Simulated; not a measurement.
Cell and atoms:

```yaml
crystal:
  lattice:
    - [2.85264, -0.03604, 0.00325]
    - [-0.03604, 2.80124, 0.02502]
    - [0.00420, 0.03236, 3.71153]
  atoms:
    - { symbol: Mn, position: [0.00000, 0.00000, 0.98781] }
    - { symbol: Pt, position: [0.49443, 0.50149, 0.51782] }
```

### What would you see if this were drawn?

Formula: MnPt. The atoms as placed leave only P1. It is a distorted form of a primitive tetragonal structure, space group P4/mmm (No. 123) within 0.25 Å: CuAu (L1₀) type. Content of the cell: 1 Mn, 1 Pt (Z = 1). Mn bonds to eight Pt and four Mn in a distorted cuboctahedral arrangement (2.61 to 2.85 Å to Pt, 2.80 to 2.85 Å to Mn). Pt is linked to eight Mn and four Pt in a distorted cuboctahedral arrangement (2.61 to 2.85 Å to Mn, 2.80 to 2.85 Å to Pt). The bonds build a three-dimensional framework.

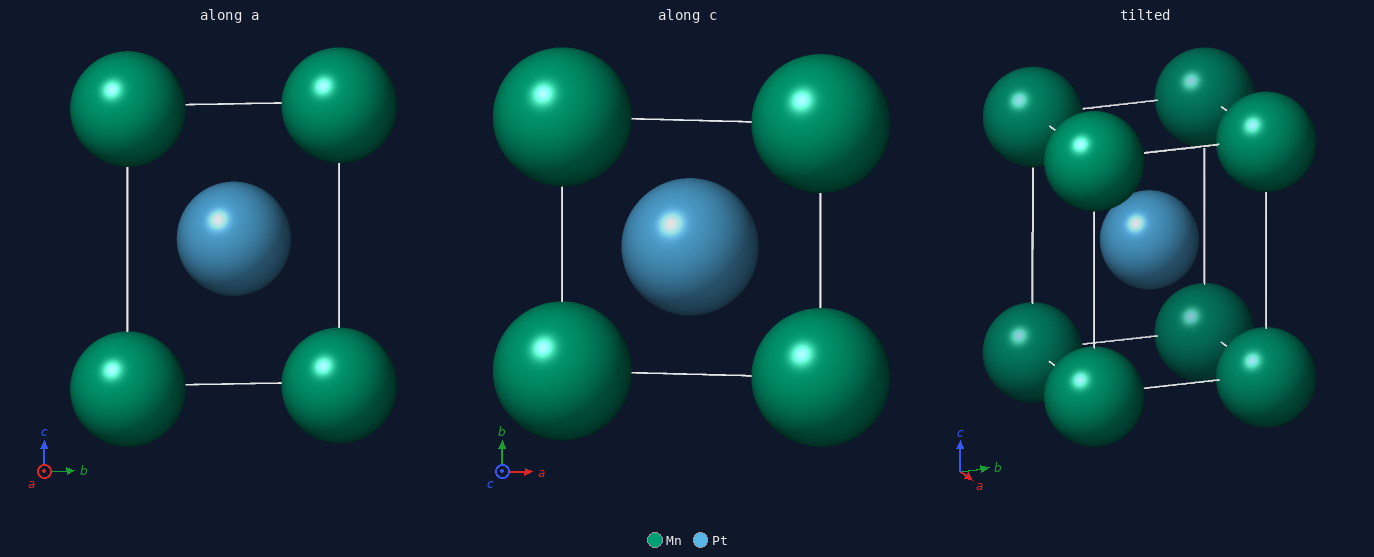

We look at a spheres-only model of the crystal along the a axis, along the c axis and slightly off an axis. Atoms at the boundary of the unit cell (the box) are drawn once for each face, edge or corner they touch. Colours: manganese teal, platinum blue.

Its origin is a structure as deposited in the Crystallography Open Database. The cell was then strained or its atoms displaced on purpose. The program was used for an electronic-structure calculation on it.

At this level of theory the cell isn't at rest (force components up to 0.8 eV/Å), so its distances can differ from those at equilibrium, the more so the softer the solid.

Run time: the PBE single point behind this (2 atoms in its input) took 89 s (wall time) on one thread of Arm Neoverse V1, with a peak memory of 0.74 GiB. Command: `dft run input.yaml --threads 1 --pin off --max-ram 2560MiB --backend cpu --events-out ev --progress --plain --runs-dir out`. The host was shared with other jobs. The program was a development build.
